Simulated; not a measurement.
## Cu2O: 6 runs along one coordinate

System: Cu2O (6 atoms in the cell).
Method: DFT PBE, scalar-relativistic, plane waves, PAW, no spin polarisation.

The 6 runs differ only in the geometry, by a shift of atoms along one path in a fixed cell. The shift s is measured from run 4: O6 moves along the Cartesian direction (0.00, −1.00, 0.00), and Cu1, Cu2, Cu3, Cu4 and O5 with it in fixed proportion. The structure derives from an entry of the Crystallography Open Database.

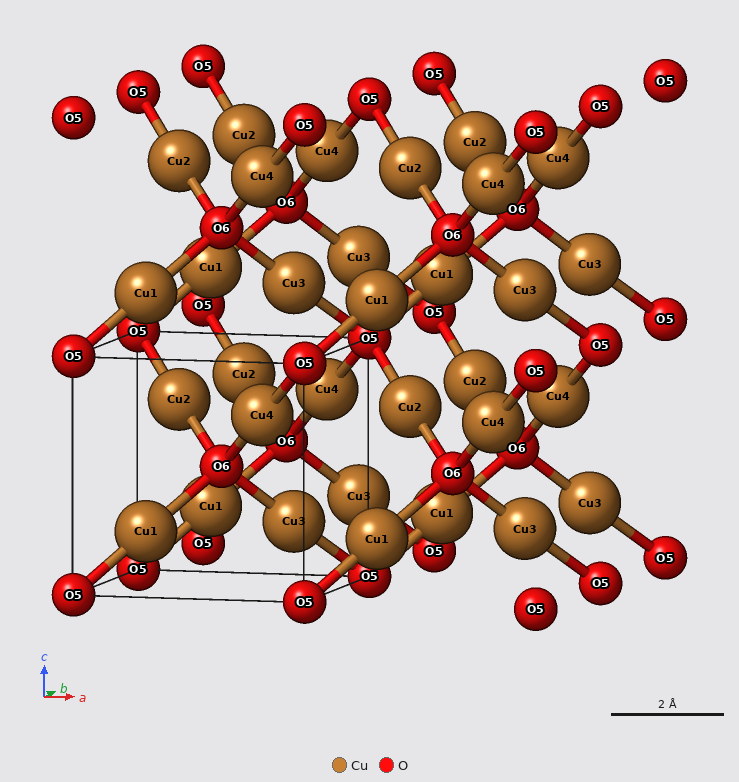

Figure 1. The structure of run 4 (ball-and-stick view of the cell of the calculation, repeated 2 × 2 × 2, seen slightly off an axis; atoms are numbered from 1 in the order of the input). An atom can appear more than once, as a periodic image.

### Input of run 4
```yaml
crystal:
  lattice:
    - [4.2982410557, 0.0, 0.0]
    - [0.0, 4.2982410557, 0.0]
    - [0.0, 0.0, 4.2982410557]
  atoms:
    - { symbol: Cu, position: [0.2482313741, 0.2478034296, 0.2482313741] }
    - { symbol: Cu, position: [0.2517686259, 0.7478034296, 0.7482313741] }
    - { symbol: Cu, position: [0.7482313741, 0.7478034296, 0.2517686259] }
    - { symbol: Cu, position: [0.7517686259, 0.2478034296, 0.7517686259] }
    - { symbol: O, position: [0.0, 0.0174489981, 0.0] }
    - { symbol: O, position: [0.5, 0.5174489981, 0.5] }
basis:
  ecutwfc: 420
kpoints:
  mp_grid: { grid: [8, 8, 8] }
hamiltonian:
  xc: pbe
scf:
  occupations: { method: gaussian, width: 0.05 }
output:
  forces: true
  stress: true
  eigenvalues: true
```

Command:
```bash
dft run input.yaml --threads 2 --pin off --max-ram 5120MiB --backend cpu --events-out ev --progress --plain --runs-dir out
```

Run 2 differs from it as follows:
```diff
-    - { symbol: Cu, position: [0.2482313741, 0.2478034296, 0.2482313741] }
-    - { symbol: Cu, position: [0.2517686259, 0.7478034296, 0.7482313741] }
-    - { symbol: Cu, position: [0.7482313741, 0.7478034296, 0.2517686259] }
-    - { symbol: Cu, position: [0.7517686259, 0.2478034296, 0.7517686259] }
-    - { symbol: O, position: [0.0, 0.0174489981, 0.0] }
-    - { symbol: O, position: [0.5, 0.5174489981, 0.5] }
+    - { symbol: Cu, position: [0.2455784352, 0.2445085741, 0.2455784352] }
+    - { symbol: Cu, position: [0.2544215648, 0.7445085741, 0.7455784352] }
+    - { symbol: Cu, position: [0.7455784352, 0.7445085741, 0.2544215648] }
+    - { symbol: Cu, position: [0.7544215648, 0.2445085741, 0.7544215648] }
+    - { symbol: O, position: [0.0, 0.0436224952, 0.0] }
+    - { symbol: O, position: [0.5, 0.5436224952, 0.5] }
```

### Results, with one run withheld

```tsv
run	shift s of O6 (Å)	free energy per atom, from the lowest run given (meV)	pressure (GPa)	gap on the mesh (eV)	force along the path (eV/Å)
1	−0.1500	229.20	7.70	0.37	12.517
2	−0.1125	?	?	?	?
3	−0.0375	52.55	1.94	0.45	6.301
4	0.0000	19.72	0.86	0.46	4.205
5	0.0375	0.00	0.22	0.47	2.104
6	0.2250	98.46	3.44	0.43	−8.388
```

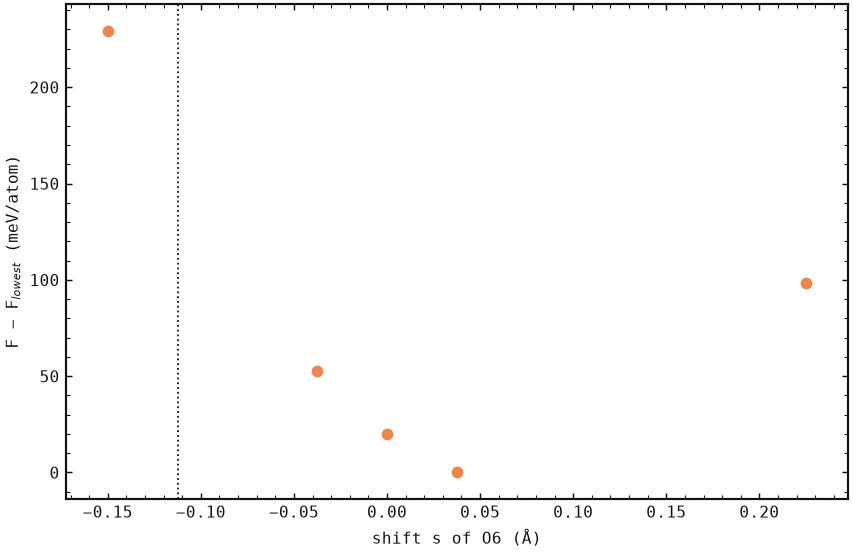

Figure 2. Free energy per atom of the runs given; the dotted line marks run 2.

Estimate the energy of run 2 from the others.

A cubic polynomial in the coordinate, fitted to the 5 runs given, misses them by at most 0.01 meV per atom. With x = s − 0.0150, it reads F = 10.265 − 561.2 x + 4654.5 x² + 84.634 x³ (meV per atom). At run 2 it gives 157.31 meV per atom, and the run itself gives 157.38. The slope of the fit gives a force −dF/ds of 10.464 eV/Å along the path (summed over the atoms that move), and the printed forces give 10.463 eV/Å. The fit has its minimum at s = 0.0752 Å. The gap on the mesh lies between 0.37 eV (run 1) and 0.47 eV (run 5); run 2 has 0.40 eV. These are gaps of this functional on this mesh, which can miss the band edges; they aren't the measured gap.

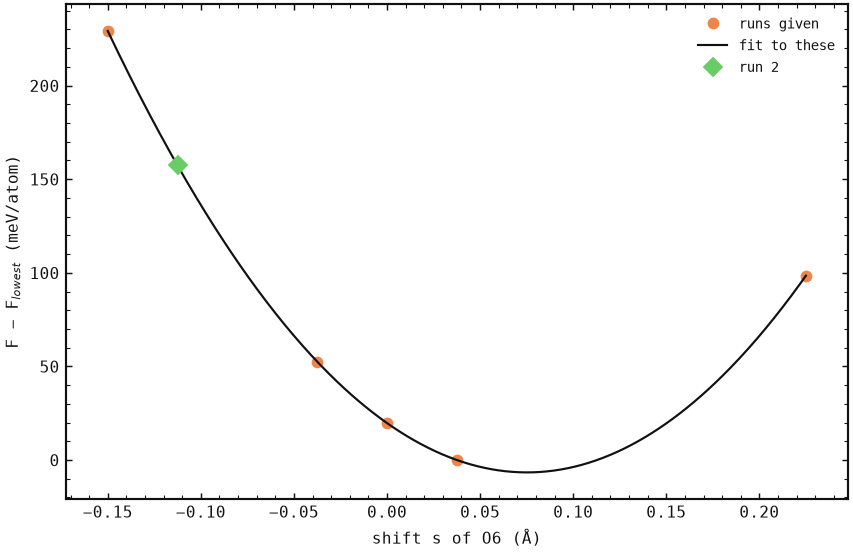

Figure 3. The fit and the withheld run.

### Output, shortened to warnings, some set-up lines, iterations and results (run 2)
```
Basis set: ecut = 420 eV, 1551 PW (Γ), exchange–correlation on 60×60×60 points (8 copies of the dense FFT grid, shifted against one another)
Symmetry: 8 space group operations
k-points: 75 of 512 (time reversal used)
Initial density: superposition of atomic densities (neutral atoms: chi_scale 0, normalization atom), corrected by the library's trained network
[...]
SCF iter   1: F=—  HF=-27632.006855 eV  |F-HF|=—  |Δ(HF+E_count)|=         —  Δρ=1.85e-3  dr2=1.12e-3  ethr=1.77e-3  ⟨swp⟩=6.2  Hψ=14741  notcnv=0  defer=7
SCF iter   2: F=—  HF=-27632.007715 eV  |F-HF|=—  |Δ(HF+E_count)|=   8.60e-4  Δρ=9.58e-4  dr2=3.17e-4  ethr=1.28e-6  ⟨swp⟩=3.7  Hψ=8446  notcnv=0  defer=17
SCF iter   3: F=—  HF=-27632.008174 eV  |F-HF|=—  |Δ(HF+E_count)|=   4.58e-4  Δρ=9.44e-4  dr2=4.20e-4  ethr=3.60e-7  ⟨swp⟩=2.1  Hψ=6710  notcnv=0  defer=1
SCF iter   4: F=—  HF=-27632.008077 eV  |F-HF|=—  |Δ(HF+E_count)|=   9.65e-5  Δρ=2.24e-4  dr2=2.42e-5  ethr=3.60e-7  ⟨swp⟩=2.5  Hψ=6218  notcnv=0  defer=1
SCF iter   5: F=—  HF=-27632.007987 eV  |F-HF|=—  |Δ(HF+E_count)|=   9.03e-5  Δρ=1.07e-4  dr2=9.52e-6  ethr=2.75e-8  ⟨swp⟩=2.0  Hψ=5855  notcnv=0  defer=1
SCF iter   6: F=—  HF=-27632.007986 eV  |F-HF|=—  |Δ(HF+E_count)|=   3.72e-7  Δρ=5.78e-5  dr2=1.78e-6  ethr=1.08e-8  ⟨swp⟩=2.0  Hψ=5661  notcnv=0  defer=1
SCF iter   7: F=—  HF=-27632.007986 eV  |F-HF|=—  |Δ(HF+E_count)|=   9.67e-8  Δρ=1.99e-5  dr2=1.58e-7  ethr=2.02e-9  ⟨swp⟩=2.0  Hψ=5844  notcnv=0  defer=1
SCF iter   8: F=-27632.007986 eV  HF=-27632.007987 eV  |F-HF|=2.82e-8  |Δ(HF+E_count)|=   1.33e-7  Δρ=1.08e-5  dr2=5.50e-8  ethr=1.14e-10  ⟨swp⟩=6.5  Hψ=13753  notcnv=0
SCF 1 converged in 8 iterations: F = -27632.007986 eV  dr2 = 5.50e-8
SCF converged after 8 iterations
Free energy (F): -27632.007986 eV
Harris-Foulkes:  -27632.007987 eV  (|F-HF|=2.82e-8)
Internal energy: -27632.007986 eV  (E = F + TS)
E sigma→0 (E₀):  -27632.007986 eV
Fermi energy:    10.741128 eV
--- Per-component energies (eV) ---
  E_band       = -1865.890691
  E_kinetic    = 1544.681897
  E_local      = -19982.910577  (includes V_loc(G=0)·N_el)
  E_nonlocal   = 1677.608931
  E_hartree    = 8719.591819
  E_xc         = -498.212042
  E_vxc        = -640.384090  (∫ρ·V_xc dr)
  E_paw        = -6982.179189  (= ΣΔE_a)
  E_vpaw       = -1904.112853  (= ΣTr[D̂ρ^β])
  E_aug_tail   = 0.006172  (compensation charges beyond the density's cutoff)
  E_ewald      = -12110.594996
  E_smearing   = -0.000000  (= −TS)
  E_closure    = 0.000000  (closes the sum)
  Σ components = -27632.007986   (vs F -27632.007986, Δ=0.00e0)
--- Forces (eV/Å), atoms counted from 1 ---
  atom   1  Cu     1.79193821     2.00062385     1.79193821
  atom   2  Cu    -1.79193821     2.00062385     1.79193821
  atom   3  Cu     1.79193821     2.00062385    -1.79193821
  atom   4  Cu    -1.79193821     2.00062385    -1.79193821
  atom   5  O      0.00000000    -4.00126648    -0.00000000
  atom   6  O      0.00000000    -4.00126648     0.00000000
  max |Σ_I F_I| component: 3.76e-5 eV/Å
--- Stress (GPa, compression-positive) ---
        7.286332       0.000000       0.000000
       -0.000000       1.510504       0.000000
        0.000000       0.000000       7.286332
  P = ⅓ Tr σ = 5.3611 GPa (53.611 kbar)
```

Cost: 6 timed runs behind this (PBE single point; inputs of 6 atoms) needed 32 to 34 s of wall time each (median 33 s), on 2 threads of Intel Xeon at 2.5 GHz (Skylake/Cascade Lake). The hosts were shared with other jobs. The program was a development build.
